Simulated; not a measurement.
Read the following structure.

Space group Cmmm (No. 65). a = 7.712 Å, b = 8.098 Å, c = 3.462 Å, α = 90.00°, β = 90.00°, γ = 90.00°
| atom | site | symmetry | x | y | z |
| --- | --- | --- | --- | --- | --- |
| Os | 2a | mmm | 0.0000 | 0.0000 | 0.0000 |
| Cl | 4j | m2m | 0.5000 | 0.6894 | 0.5000 |
| Cl | 4g | 2mm | 0.2852 | 0.0000 | 0.0000 |

Say what kind of structure these coordinates give.

Answer. Formula: OsCl4. The lattice is base-centred orthorhombic and the space group Cmmm (No. 65). In the cell are 2 Os, 8 Cl, which makes 2 formula units. The neighbours of Os are six Cl in an octahedral arrangement at 2.20 to 2.31 Å. Cl takes two kinds of site: 4j with two Os in a bent arrangement at 2.31 Å; 4g with one Os at 2.20 Å. The bonds build OsCl4 chains along [001].

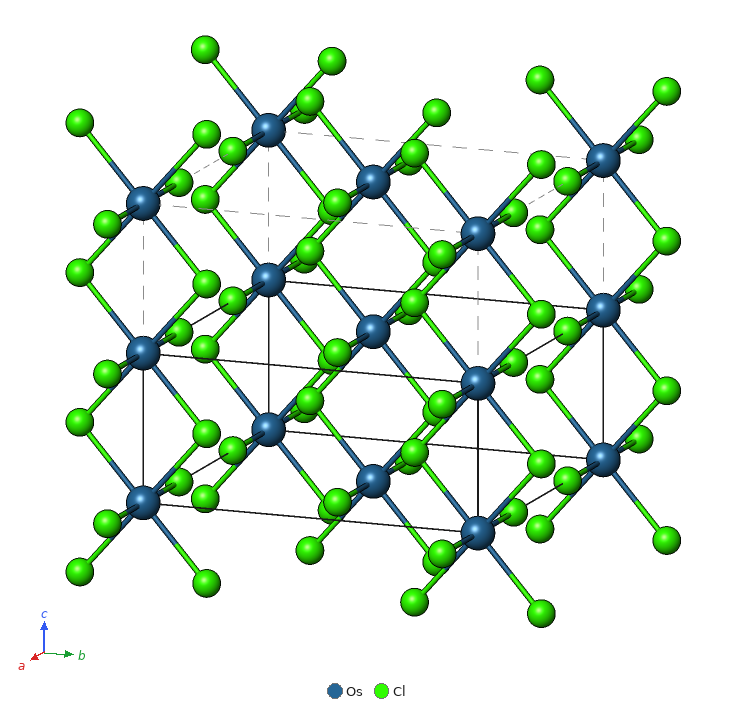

This ball-and-stick model is shown slightly off an axis. A 1×1×2 array of cells is drawn; the conventional unit cell has the solid edges. Some neighbours outside the box are added.

The cell started as a structure as deposited in the Crystallography Open Database. Earlier steps of the study may have refined or changed the cell and positions. A calculation with the program used it as input.

At this level of theory the cell isn't at rest (compressed, at 11 GPa and force components up to 1.4 eV/Å), so its distances can differ from those at equilibrium, the more so the softer the solid.

Cost: the PBE single point behind this (5 atoms in its input) took 36 s of wall time on one thread of Arm Neoverse V2, with a peak memory of 0.56 GiB. The command was `dft run input.yaml --threads 1 --pin off --max-ram 2560MiB --backend cpu --events-out ev --progress --plain --runs-dir out`. The host was shared, and the program was a development build.
